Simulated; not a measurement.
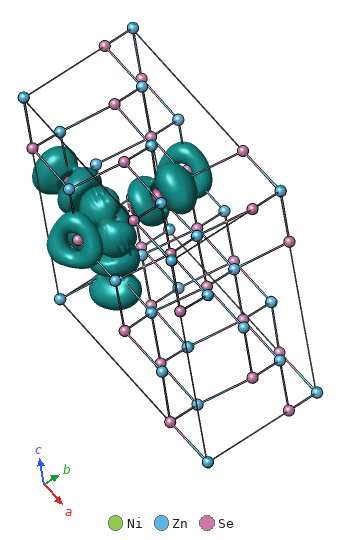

Figure 1: Zn15NiSe16 (cell with a defect). Isosurfaces of the spin density at +0.008 (teal) and −0.008 e/Å³ (pink), seen slightly off an axis. Sticks mark near contacts.

Spin-polarised.

Theory: DFT PBE, scalar-relativistic, plane waves, PAW.

The density is the valence pseudo-density of a PAW calculation; it isn't the true density close to the nuclei.

```
CELL_PARAMETERS angstrom
5.73176 -5.73176 -5.73176
-5.73176 -5.73176 5.73176
-5.73176 5.73176 -5.73176
ATOMIC_POSITIONS crystal
Ni 0.25019 0.24073 0.50034
Zn 0.25018 0.50087 0.25133
Zn 0.25017 0.75168 0.00111
Zn 0.00229 0.25220 0.74777
Zn 0.25018 0.00080 0.75102
Zn 0.00126 0.50082 0.50022
Zn 0.99940 0.75009 0.24954
Zn 0.74931 0.25082 0.99940
Zn 0.00263 0.00473 0.00484
Zn 0.74576 0.50020 0.74818
Zn 0.75102 0.75169 0.50025
Zn 0.49770 0.25227 0.25238
Zn 0.75459 0.00460 0.25261
Zn 0.49803 0.50009 0.99566
Zn 0.49908 0.74974 0.74913
Zn 0.50095 0.00089 0.50032
Se 0.01151 0.25476 0.50016
Se 0.99932 0.50042 0.24940
Se 0.99837 0.75101 0.99938
Se 0.75111 0.25191 0.74935
Se 0.00110 0.00281 0.75210
Se 0.75095 0.50148 0.50024
Se 0.74924 0.75096 0.24840
Se 0.49925 0.25189 0.00118
Se 0.74939 0.00070 0.99947
Se 0.48885 0.49345 0.73885
Se 0.50101 0.75128 0.50025
Se 0.25016 0.25487 0.26175
Se 0.50197 0.00282 0.25119
Se 0.25015 0.50146 0.00100
Se 0.25016 0.75123 0.75109
Se 0.25017 0.99910 0.50028
```

### Describe the spin distribution.

The spin density sits on Ni: +1.2 μB in one cell of 32 atoms, with smaller moments on other sites: Se (up to +0.08 μB): a single local moment. The cell of the calculation (32 atoms) carries 2.0 μB of net spin moment.

Time and hardware: the PBE relaxation behind this (32 atoms in its input) took 71 s of wall time on 4 threads of AMD EPYC 9R45 (Zen 5), with a peak memory of 4.4 GiB. Command: `dft run input.yaml --threads 4 --pin off --max-ram 10240MiB --backend cpu --events-out ev --progress --plain --runs-dir out`. The host was shared with other jobs. The program was a development build.
